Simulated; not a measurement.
## Field-gradient calculation, with input and output: Si2N2O

Si2N2O (Cmc2₁, 10 atoms in the cell), computed with DFT, revPBE, plane waves, PAW, no spin polarisation.

Figures and captions count atoms from 1; the log counts them from 0 in places.

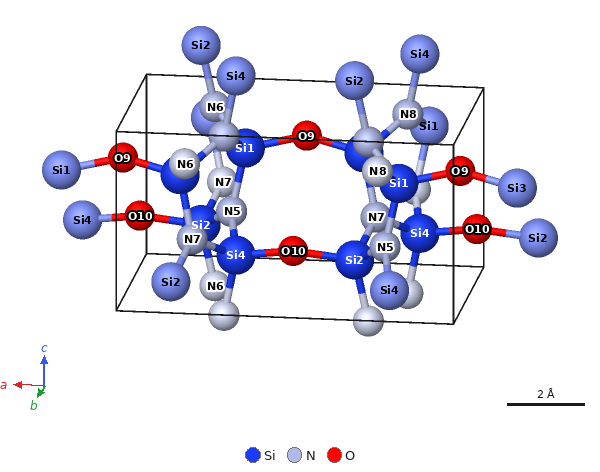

Fig. 1: The input geometry (ball-and-stick view of the cell 2 times as large as that of the calculation, set on its symmetry axes, seen at an oblique angle; neighbours outside the cell are drawn fainter; atoms are numbered from 1 in the order of the input).

Input file
```yaml
crystal:
  lattice:
    - [4.4345, -2.7465, 0.0]
    - [4.4345, 2.7465, 0.0]
    - [0.0, 0.0, 4.849]
  atoms:
    - { symbol: Si, position: [0.0228919278, 0.3285833262, 0.2762135868] }
    - { symbol: Si, position: [0.9771080722, 0.6714166738, 0.7762135868] }
    - { symbol: Si, position: [0.6714166738, 0.9771080722, 0.2762135868] }
    - { symbol: Si, position: [0.3285833262, 0.0228919278, 0.7762135868] }
    - { symbol: "N", position: [0.0887226679, 0.3394987521, 0.6234378679] }
    - { symbol: "N", position: [0.9112773321, 0.6605012479, 0.1234378679] }
    - { symbol: "N", position: [0.6605012479, 0.9112773321, 0.6234378679] }
    - { symbol: "N", position: [0.3394987521, 0.0887226679, 0.1234378679] }
    - { symbol: O, position: [0.775529927, 0.224470073, 0.2166970906] }
    - { symbol: O, position: [0.224470073, 0.775529927, 0.7166970906] }
kpoints:
  mp_grid: { grid: [4, 4, 4] }
scf:
  occupations: { method: fermi_dirac, width: 0.02 }
hamiltonian:
  xc: revpbe
  pseudopotentials: { kind: paw, frozen_core: stored }
output:
  forces: true
  stress: true
  populations: true
  efg: { quadrupole_moments_barn: { "N": 0.02044, O: -0.02558 } }
  write_density: true
  write_potential: true
  elf: true
  volumetric_format: npy
```

Launch command:
```bash
dft run input.yaml --threads 1 --pin off --max-ram 3072MiB --backend cpu --events-out ev --progress --plain --runs-dir out
```

Log
```
Engine: dft, x86_64-unknown-linux-gnu
Pseudopotentials: kind: paw
Pseudopotential: Si, paw, valence charge 4, recommended cutoff 420 eV (normal), Si.paw
Pseudopotential: N, paw, valence charge 5, recommended cutoff 420 eV (normal), N.paw
Pseudopotential: O, paw, valence charge 6, recommended cutoff 420 eV (normal), O.paw
Functional definition: revPBE
  parameter kappa = 1.245
  parameter beta = 0.06672455060314922
  exchange = pbe_x(kappa = kappa, mu = beta*pi^2/3)
  correlation = pbe_c(beta = beta)
Crystal: 10 atoms, lattice volume = 118.115 Å³
Basis set: ecut = 420 eV, 2291 PW (Γ), exchange–correlation on 72×72×72 points (8 copies of the dense FFT grid, shifted against one another)
Bands: 34, of which v1, the nominal top of the filled ones, is band 24 counted from 1 (23 counted from 0)
Symmetry: 4 space group operations
Space group: Cmc21 (ITA 36), of the structure as read, at distance tolerance 4.9e-5 Å
k-points: 21 of 64 (time reversal used)
Non-local potential: Si, projectors of the file, l = 0: 2, l = 1: 2, l = 2: 2
Non-local potential: N, projectors of the file, l = 0: 2, l = 1: 2, l = 2: 1
Non-local potential: O, projectors of the file, l = 0: 2, l = 1: 2, l = 2: 1
PAW form: soft (Blöchl's): semilocal exchange-correlation on the pseudo side does not see the compensation charge
PAW frozen core: Si, as the file was generated: the input asks for it (`frozen_core: stored`)
PAW frozen core: N, as the file was generated: the input asks for it (`frozen_core: stored`)
PAW frozen core: O, as the file was generated: the input asks for it (`frozen_core: stored`)
PAW one-centre angular grid: Si, 110 points (default); XC on 64 Gauss nodes
PAW one-centre angular grid: N, 110 points (default); XC on 64 Gauss nodes
PAW one-centre angular grid: O, 110 points (default); XC on 64 Gauss nodes
Initial density: superposition of atomic densities (neutral atoms: chi_scale 0, normalization atom), corrected by the library's trained network
Initial wavefunctions: pseudopotential atomic-orbital guess
Functional: x = revpbe(κ = 1.245, μ = 0.2195149727645171), c = pbe(β = 0.06672455060314922)
SCF iter   1: F=—  HF=-5240.857485 eV  |F-HF|=—  |Δ(HF+E_count)|=         —  Δρ=3.01e-3  dr2=8.70e-3  ethr=1.77e-3  ⟨swp⟩=7.4  Hψ=3905  notcnv=0
preconditioner: auto → Resta (q_TF=auto, 2.348 Å⁻¹)  ε∞=3.4  [insulator: Δε(μ)=5.298 eV  Ē_g=15.163 eV  σ=0.020 eV  W_gap=1.00  n_scr=22 (ndim 8)  ℏωp=23.7 eV  f_vac=0.089  D(μ)=0.00/eV (n_scr^D=0)  ε∞_Penn≈3.4]
SCF iter   2: F=—  HF=-5240.858275 eV  |F-HF|=—  |Δ(HF+E_count)|=   7.89e-4  Δρ=1.56e-3  dr2=1.33e-3  ethr=1.81e-5  ⟨swp⟩=2.1  Hψ=1525  notcnv=0  defer=74
SCF iter   3: F=—  HF=-5240.858978 eV  |F-HF|=—  |Δ(HF+E_count)|=   7.04e-4  Δρ=7.30e-4  dr2=4.12e-4  ethr=2.76e-6  ⟨swp⟩=2.4  Hψ=1056  notcnv=0  defer=74
SCF iter   4: F=—  HF=-5240.859376 eV  |F-HF|=—  |Δ(HF+E_count)|=   3.98e-4  Δρ=1.13e-4  dr2=2.05e-5  ethr=8.59e-7  ⟨swp⟩=2.0  Hψ=1136  notcnv=0  defer=74
SCF iter   5: F=—  HF=-5240.859364 eV  |F-HF|=—  |Δ(HF+E_count)|=   1.22e-5  Δρ=6.12e-5  dr2=4.96e-6  ethr=4.28e-8  ⟨swp⟩=2.0  Hψ=1097  notcnv=0  defer=74
SCF iter   6: F=—  HF=-5240.859370 eV  |F-HF|=—  |Δ(HF+E_count)|=   5.50e-6  Δρ=1.35e-5  dr2=3.13e-7  ethr=1.03e-8  ⟨swp⟩=2.0  Hψ=1093  notcnv=0  defer=74
SCF iter   7: F=-5240.859370 eV  HF=-5240.859370 eV  |F-HF|=6.03e-8  |Δ(HF+E_count)|=   3.47e-7  Δρ=3.88e-6  dr2=2.04e-8  ethr=2.08e-10  ⟨swp⟩=15.4  Hψ=5639  notcnv=0
SCF 1 converged in 7 iterations: F = -5240.859370 eV  dr2 = 2.04e-8
  greatest PAW one-centre occupation: 0.864 electrons in one spin orbital (limit 2), on the O atom at site 9 (counted from 0), in its partial waves of l = 0
SCF converged after 7 iterations
Free energy (F): -5240.859370 eV
Harris-Foulkes:  -5240.859370 eV  (|F-HF|=6.03e-8)
Internal energy: -5240.859370 eV  (E = F + TS)
E sigma→0 (E₀):  -5240.859370 eV
Fermi energy:    8.189528 eV
--- Per-component energies (eV) ---
  E_band       = -73.109672
  E_kinetic    = 1080.390128
  E_local      = -2228.315253  (includes V_loc(G=0)·N_el)
  E_nonlocal   = 373.140426
  E_hartree    = 778.043202
  E_xc         = -619.895929
  E_vxc        = -694.140135  (∫ρ·V_xc dr)
  E_paw        = -2895.328630  (= ΣΔE_a)
  E_vpaw       = -160.276563  (= ΣTr[D̂ρ^β])
  E_aug_tail   = 0.005516  (compensation charges beyond the density's cutoff)
  E_ewald      = -1728.898830
  E_smearing   = -0.000000  (= −TS)
  E_closure    = 0.000000  (closes the sum)
  Σ components = -5240.859370   (vs F -5240.859370, Δ=0.00e0)
--- Forces (eV/Å), atoms counted from 1 ---
  atom   1  Si     0.02530443     0.00068211     0.00195923
  atom   2  Si    -0.02530443    -0.00068211     0.00195923
  atom   3  Si    -0.02530443     0.00068211     0.00195923
  atom   4  Si     0.02530443    -0.00068211     0.00195923
  atom   5  N     -0.02591282     0.00547535     0.01530471
  atom   6  N      0.02591282    -0.00547535     0.01530471
  atom   7  N      0.02591282     0.00547535     0.01530471
  atom   8  N     -0.02591282    -0.00547535     0.01530471
  atom   9  O      0.00000000     0.07404010    -0.03453150
  atom  10  O      0.00000000    -0.07404010    -0.03453150
  max |Σ_I F_I| component: 7.23e-6 eV/Å
--- Stress (GPa, compression-positive) ---
        6.814883       0.000000       0.000000
        0.000000       5.702815       0.000000
        0.000000       0.000000       6.294416
  P = ⅓ Tr σ = 6.2707 GPa (62.707 kbar)
--- PAW observables at the nuclei: V_zz in 10²¹ V/m², potentials from the cell's mean, atoms counted from 1 ---
  atom   1  Si V_zz =    -0.731921   η = 0.8204   by run symmetry: allowed
            electrostatic potential = -1357.272438 V   contact ρ = none
  atom   2  Si V_zz =    -0.731921   η = 0.8204   by run symmetry: allowed
            electrostatic potential = -1357.272438 V   contact ρ = none
  atom   3  Si V_zz =    -0.731921   η = 0.8204   by run symmetry: allowed
            electrostatic potential = -1357.272438 V   contact ρ = none
  atom   4  Si V_zz =    -0.731921   η = 0.8204   by run symmetry: allowed
            electrostatic potential = -1357.272438 V   contact ρ = none
  atom   5  N  V_zz =    -5.073099   η = 0.0384   by run symmetry: allowed   C_q = -2.5073 MHz
            electrostatic potential = -513.724619 V   contact ρ = none
  atom   6  N  V_zz =    -5.073099   η = 0.0384   by run symmetry: allowed   C_q = -2.5073 MHz
            electrostatic potential = -513.724619 V   contact ρ = none
  atom   7  N  V_zz =    -5.073099   η = 0.0384   by run symmetry: allowed   C_q = -2.5073 MHz
            electrostatic potential = -513.724619 V   contact ρ = none
  atom   8  N  V_zz =    -5.073099   η = 0.0384   by run symmetry: allowed   C_q = -2.5073 MHz
            electrostatic potential = -513.724619 V   contact ρ = none
  atom   9  O  V_zz =    +9.216537   η = 0.1014   by run symmetry: allowed   C_q = -5.7006 MHz
            electrostatic potential = -621.373072 V   contact ρ = none
  atom  10  O  V_zz =    +9.216537   η = 0.1014   by run symmetry: allowed   C_q = -5.7006 MHz
            electrostatic potential = -621.373072 V   contact ρ = none
--- Band table (eV; the first three rows and the last of 21) ---
  k-point 0: bands = ["-13.7959", "-13.3265", "-10.6643", "-8.9450", "-8.7759", "-8.6909", "-3.3654", "-3.0897", "-2.6683", "-0.4984", "-0.0334", "0.2377", "0.4129", "1.2331", "1.6010", "2.2006", "2.6652", "3.4012", "3.6807", "3.8856", "3.9062", "4.6166", "4.6301", "5.5325", "10.8418", "12.1763", "12.2168", "12.8349", "13.9329", "14.2554", "14.3495", "14.6954", "14.7632", "15.1511"]
  k-point 1: bands = ["-13.7145", "-13.3821", "-10.4865", "-9.1563", "-8.8690", "-8.7451", "-3.6209", "-3.5036", "-1.7696", "-0.5739", "-0.0446", "0.1074", "1.2484", "1.2618", "1.8458", "1.9107", "2.6610", "3.1408", "3.4854", "3.8014", "3.8237", "4.4879", "4.9028", "5.4890", "11.5528", "12.1620", "12.6243", "12.6854", "12.9772", "13.2684", "13.3461", "14.9093", "14.9425", "15.4289"]
  k-point 2: bands = ["-13.5352", "-13.5352", "-9.9465", "-9.9465", "-8.7509", "-8.7509", "-3.8546", "-3.8546", "-0.3794", "-0.3794", "0.0250", "0.0250", "0.8401", "0.8401", "2.1153", "2.1153", "2.6008", "2.6008", "3.6573", "3.6573", "4.2193", "4.2193", "5.3397", "5.3397", "11.5513", "11.5513", "12.1692", "12.1692", "13.1922", "13.1922", "14.5197", "14.5197", "14.9455", "14.9455"]
  k-point 20: bands = ["-13.4111", "-13.4111", "-10.3313", "-10.3313", "-8.7619", "-8.7619", "-2.5110", "-2.5110", "-1.7361", "-1.7361", "0.8126", "0.8126", "0.9715", "0.9715", "1.8854", "1.8854", "2.5360", "2.5360", "3.2807", "3.2807", "4.0381", "4.0381", "4.9854", "4.9854", "11.7646", "11.7646", "12.7482", "12.7482", "13.6414", "13.6414", "13.9647", "13.9647", "15.9042", "15.9042"]
--- Löwdin populations: 10 sites ---
  site symbol       q [e]
     0     Si      2.4407
     1     Si      2.4407
     2     Si      2.4407
     3     Si      2.4407
     4      N      5.9948
     5      N      5.9948
     6      N      5.9948
     7      N      5.9948
     8      O      6.7848
     9      O      6.7848
  spilling = 0.014351 (of n_electrons = 48.000000)
```

File populations.tsv
```
# site	symbol	l	j	q
# orbitals = lowdin
# n_electrons = 48.000000
# spilling = 0.014351
0	Si	0_3S	-	0.768318
0	Si	1_3P	-	1.672333
1	Si	0_3S	-	0.768318
1	Si	1_3P	-	1.672333
2	Si	0_3S	-	0.768318
2	Si	1_3P	-	1.672333
3	Si	0_3S	-	0.768318
3	Si	1_3P	-	1.672333
4	N	0_2S	-	1.369842
4	N	1_2P	-	4.624913
5	N	0_2S	-	1.369842
5	N	1_2P	-	4.624913
6	N	0_2S	-	1.369842
6	N	1_2P	-	4.624913
7	N	0_2S	-	1.369842
7	N	1_2P	-	4.624913
8	O	0_2S	-	1.616799
8	O	1_2P	-	5.167957
9	O	0_2S	-	1.616799
9	O	1_2P	-	5.167957
```

File rho_z.tsv
```
# z_ang	rho[e/angstrom^3]
# format = dft-planar-average/11
# lattice	4.434500000	-2.746500000	0.000000000
# lattice	4.434500000	2.746500000	0.000000000
# lattice	0.000000000	0.000000000	4.849000000
# sites	10
# site	14	1.558617014	0.839581426	1.339359682
# site	14	7.310382986	-0.839581426	3.763859682
# site	14	7.310382986	0.839581426	1.339359682
# site	14	1.558617014	-0.839581426	3.763859682
# site	7	1.898947887	0.688756515	3.023050221
# site	7	6.970052113	-0.688756515	0.598550221
# site	7	6.970052113	0.688756515	3.023050221
# site	7	1.898947887	-0.688756515	0.598550221
# site	8	4.434500000	-1.513485889	1.050764192
# site	8	4.434500000	1.513485889	3.475264192
0.000000	2.534776e-1
0.134694	3.266563e-1
0.269389	4.185618e-1
0.404083	5.148338e-1
0.538778	6.075178e-1
0.673472	6.879427e-1
0.808167	7.311206e-1
0.942861	7.152526e-1
1.077556	6.453449e-1
1.212250	5.429015e-1
1.346944	4.269039e-1
1.481639	3.171772e-1
1.616333	2.344054e-1
1.751028	1.858227e-1
1.885722	1.646975e-1
2.020417	1.625798e-1
2.155111	1.754112e-1
2.289806	2.042742e-1
2.424500	2.534776e-1
2.559194	3.266563e-1
2.693889	4.185618e-1
2.828583	5.148338e-1
2.963278	6.075178e-1
3.097972	6.879427e-1
3.232667	7.311206e-1
3.367361	7.152526e-1
3.502056	6.453449e-1
3.636750	5.429015e-1
3.771444	4.269039e-1
3.906139	3.171772e-1
4.040833	2.344054e-1
4.175528	1.858227e-1
4.310222	1.646975e-1
4.444917	1.625798e-1
4.579611	1.754112e-1
4.714306	2.042742e-1
```

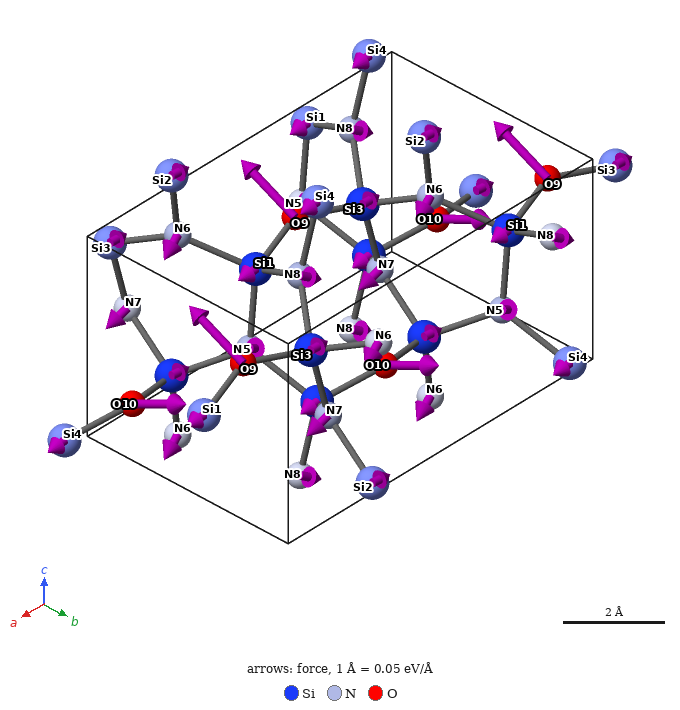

Fig. 2: Forces on the atoms as pink arrows (ball-and-stick view of the cell 2 times as large as that of the calculation, set on its symmetry axes, seen at an oblique angle; neighbours outside the cell are drawn fainter; atoms are numbered from 1 in the order of the input). The largest act on O9, O10 (0.08 eV/Å); all 4 N atoms (0.03 eV/Å); all 4 Si atoms (0.03 eV/Å). The geometry is not a stationary point of this energy.

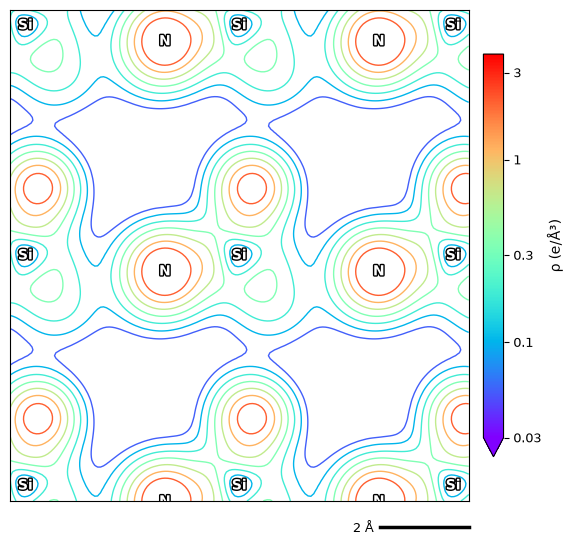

Fig. 3: Valence pseudo-density on the (110) plane of the conventional cell. The section cuts through Si and N sites. Si–N (1.72 Å): ρ is about 1.1 e/Å³ halfway. Away from the nuclei the density in this plane falls to 0.006 e/Å³ at its lowest. Core electrons are frozen (PAW), so the fields are smoothed inside the atomic spheres.

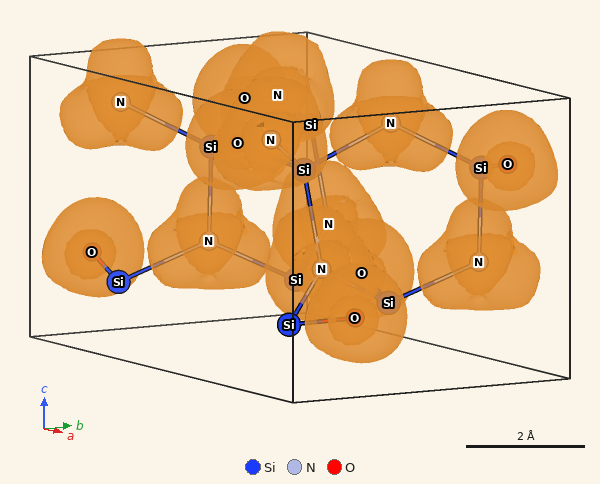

Fig. 4: Isosurface of the ELF at 0.75 (orange), seen at an oblique angle. Core shells and regions of very low density are left out. Sticks mark near contacts. The outline is the cell set on symmetry axes. Si–N (1.72 Å): the ELF peaks at about 0.90 between the atoms, which marks a shared but strongly polarised pair.

Results in brief

```json
{"quantity": "outcome", "value": "converged"}
{"quantity": "space group (tolerance 0.01 Å)", "value": "Cmc2₁ (36)"}
{"quantity": "electrons treated", "value": "48"}
{"quantity": "free energy", "value": "−5240.8594 eV"}
{"quantity": "Fermi energy", "value": "8.190 eV"}
{"quantity": "gap on the k-point mesh", "value": "5.31 eV"}
{"quantity": "pressure", "value": "6.27 GPa"}
{"quantity": "field gradient V_zz (10²¹ V/m²)", "value": "Si −0.73, Si −0.73, Si −0.73, Si −0.73, N −5.07, N −5.07, N −5.07, N −5.07 (the first 8 of 10 sites)"}
{"quantity": "largest force (length of the vector), held atoms and coordinates included", "value": "0.082 eV/Å"}
{"quantity": "hardware", "value": "1 thread of AMD EPYC (Zen 4), 64 GiB of memory available, shared host"}
{"quantity": "wall time", "value": "5.6 s"}
{"quantity": "peak memory", "value": "0.41 GiB"}
```

Remarks

Settings chosen away from the usual ones: hamiltonian.xc = "revpbe". The cell is under a pressure of 6.3 GPa at this level, so it is not at its equilibrium volume.
